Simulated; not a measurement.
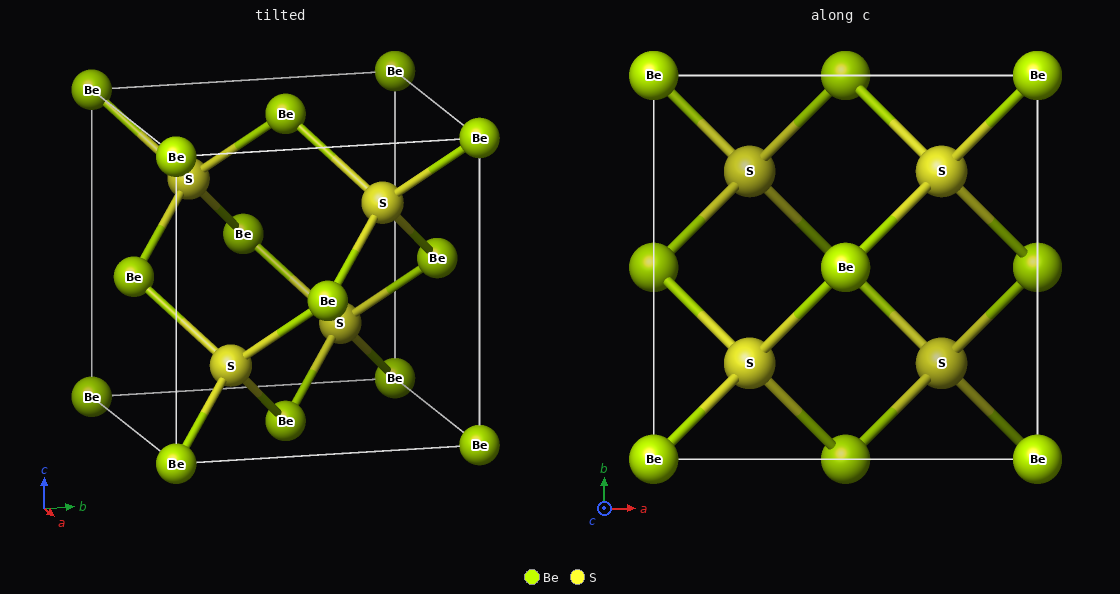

Shown here is a ball-and-stick view of the crystal, taken slightly off an axis and along the c axis. Atoms at the boundary of the conventional unit cell (the box) are drawn once for each face, edge or corner they touch.

BeS, zinc blende (sphalerite type), space group F-43m (No. 216), a = 4.869 Å, b = 4.869 Å, c = 4.869 Å, α = 90.00°, β = 90.00°, γ = 90.00°. The structure comes from a structure as deposited in the Crystallography Open Database. Earlier steps of the study may have refined or changed the cell and positions. The program was used for an electronic-structure calculation on it.

This one geometry was computed with an electronic-structure code (DFT, plane waves, PAW) at six levels of theory: Hartree-Fock, HSE06, PBE0, r2SCAN, LC-wPBE and PBE. It was relaxed beforehand with r2SCAN.

**Which level gives the highest pressure at this volume, and what does that say about its equilibrium volume?**

Highest: Hartree-Fock (5.0 GPa), which points to the largest equilibrium volume. Lowest, with the smallest volume: LC-wPBE (-2.4 GPa). Levels within 0.5 GPa of each other can't be told apart.

**How does the band gap change with the level of theory?**

PBE: a gap of 3.14 eV, indirect; r2SCAN: a gap of 3.59 eV, indirect; HSE06: a gap of 4.09 eV, indirect; PBE0: a gap of 4.80 eV, indirect; LC-wPBE: a gap of 8.90 eV, indirect; Hartree-Fock: a gap of 10.47 eV, indirect.

**Collect the results in a table.**

| level | cutoff (eV) | k-mesh of the run's cell | gap (eV) | pressure (GPa) |
| --- | --- | --- | --- | --- |
| Hartree-Fock | 420 | 6×6×6 | 10.47 | 5.0 |
| HSE06 | 420 | 6×6×6 | 4.09 | -0.9 |
| PBE0 | 420 | 6×6×6 | 4.80 | -0.9 |
| r2SCAN | 500 | 10×10×10 | 3.59 | 0.0 |
| LC-wPBE | 420 | 6×6×6 | 8.90 | -2.4 |
| PBE | 420 | 10×10×10 | 3.14 | 0.4 |

Gaps are taken on the k-mesh, the band path or extra points of each run.

Run times: 6 timed runs behind this (inputs of 2 atoms) took 1.8 to 36 s of wall time each (median 26 s), on 2 threads (processor not recorded). Among them: PBE band structure, 1.8 s; r2SCAN single point, 3.9 s; LC-wPBE single point, 18 s; PBE0 single point, 34 s; HSE06 single point, 35 s. Launch command: `dft run input.yaml --threads 2 --pin off --max-ram 2211MiB --backend cpu --events-out ev --progress --plain --runs-dir out`. The times give a sense of scale, and aren't a controlled comparison. The program was a development build.
